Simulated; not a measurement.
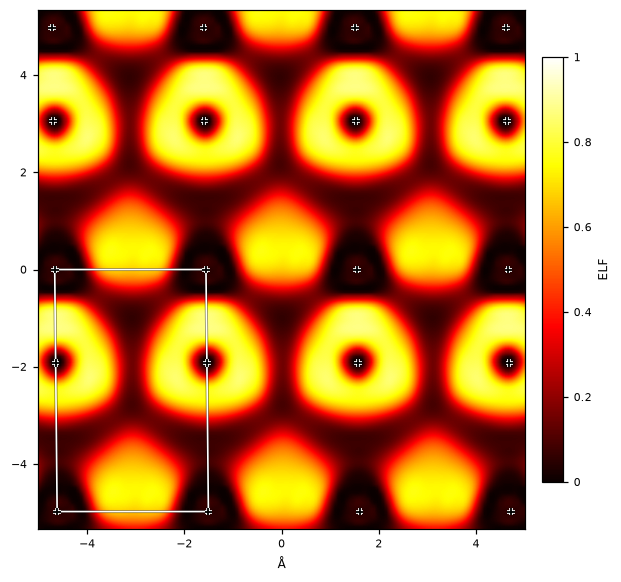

The electron localisation function on a plane through atoms (crosses mark nuclei in the plane).

The calculation used DFT, PBE, PAW with the program's default frozen-core files, scalar-relativistic.

Candidates:
A. AlN, a = 3.10 Å, b = 3.11 Å, c = 4.98 Å, α = 90.57°, β = 90.21°, γ = 119.57°. Space group P1; changed on purpose from its base cell (equal xy, yz and zx shear strains of +1 %, PAW files); computed pressure about 4 GPa in this cell.
B. SnS, a = 4.10 Å, b = 4.10 Å, c = 5.68 Å, α = 90.00°, β = 90.00°, γ = 90.00°. Space group I4/mmm; changed on purpose from its base cell (zz strain of -2 %, PAW files); computed pressure about 3 GPa in this cell.
C. BN, a = 3.63 Å, b = 3.63 Å, c = 3.63 Å, α = 90.00°, β = 90.00°, γ = 90.00°. Space group F-43m.

### Which system is this?

Candidate A: AlN on the (100) plane of the conventional cell, which holds Al and N. Al–N (1.92 Å): the ELF peaks at about 0.90 in the valence shell of N, 0.7 Å from its nucleus, and is about 0.85 at the midpoint.

Timing: 3 timed runs behind this (inputs of 2 to 4 atoms) needed 2.4 to 22 s of wall time each, on one thread of AMD EPYC 7R43 (Zen 3) or Intel Xeon Platinum 8259CL (Skylake/Cascade Lake). The hosts were shared with other jobs. The program was a development build.
